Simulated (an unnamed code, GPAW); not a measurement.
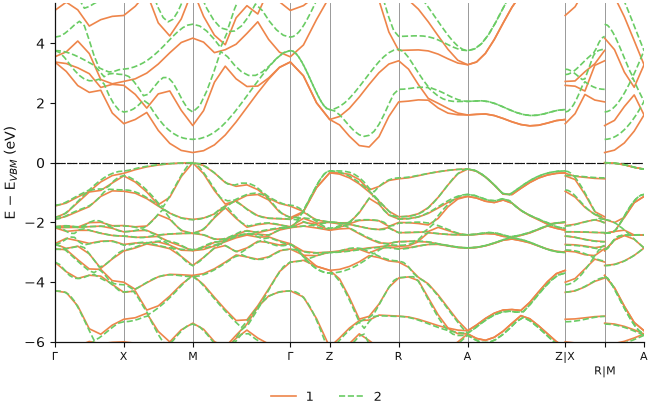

Band structures of PtS, space group P4_2/mmc (No. 131), 4 atoms in the cell (a = 3.494 Å, c = 6.116 Å (tetragonal axes)), by two methods on the same cell. Each is counted from its own valence-band top.

Question: Which curve is which? The methods: PBEsol (GPAW), r2SCAN (unnamed code).

Answer: 1 is PBEsol (GPAW); 2 is r2SCAN (unnamed code). PBEsol (GPAW) gives a gap of 0.34 eV along the path and r2SCAN (unnamed code) gives a gap of 0.78 eV along the path.

Settings. PBEsol (GPAW): PAW data sets generated in the run's folder for this functional, no spin polarisation, no spin-orbit coupling, 8×8×5 k mesh, 600 eV cutoff, Fermi-Dirac smearing of 0.05 eV (GPAW 26.7.0). r2SCAN (unnamed code): unnamed-code PAW, no spin polarisation, no spin-orbit coupling, 8×8×5 k mesh, 500 eV cutoff, Fermi-Dirac smearing of 0.05 eV (unnamed code).

The two runs differ in program as well. Spin-orbit coupling is left out, which matters for Pt. LDA, GGA and most meta-GGA functionals understate gaps. The cell comes from a database of computed structures, and whether it is the stable form of this composition wasn't checked. r2SCAN (unnamed code): the PAW data sets were made with another functional.

Wall time with 4 atoms in the input: r2SCAN band structure in the unnamed code, 30 s on 2 threads, on Intel Xeon at 2.5 GHz (Skylake/Cascade Lake). The hosts were shared, so the times are rough. The unnamed code was a development build.
